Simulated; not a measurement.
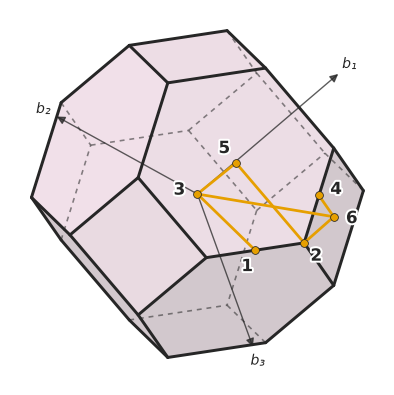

The first Brillouin zone of a face-centred cubic lattice (cF; extended symbol cF2) is drawn with its special points numbered. Crystal: CsCl, a calculation's input that goes back to an entry of the Crystallography Open Database (an earlier step may have relaxed or displaced it). All values are computed from the atomic coordinates in the standard setting (tolerance 0.002 Å).

a = 7.020 Å, b = 7.020 Å, c = 7.020 Å, α = 90.00°, β = 90.00°, γ = 90.00°.

Labels and path follow the convention of Hinuma et al. (2017), as computed by seekpath; the arrows show the directions of the reciprocal primitive vectors b₁, b₂, b₃, in which coordinates are given.

> Give the label and coordinates of each numbered point.

```csv
no.,label,coordinates
1,K,"(3/8, 3/8, 3/4)"
2,W,"(1/2, 1/4, 3/4)"
3,Γ,"(0, 0, 0)"
4,U,"(5/8, 1/4, 5/8)"
5,L,"(1/2, 1/2, 1/2)"
6,X,"(1/2, 0, 1/2)"
```

Time and hardware: the PBE single point behind this (2 atoms in its input) took 3.4 s of wall time on one thread (processor not recorded). The program was a development build.
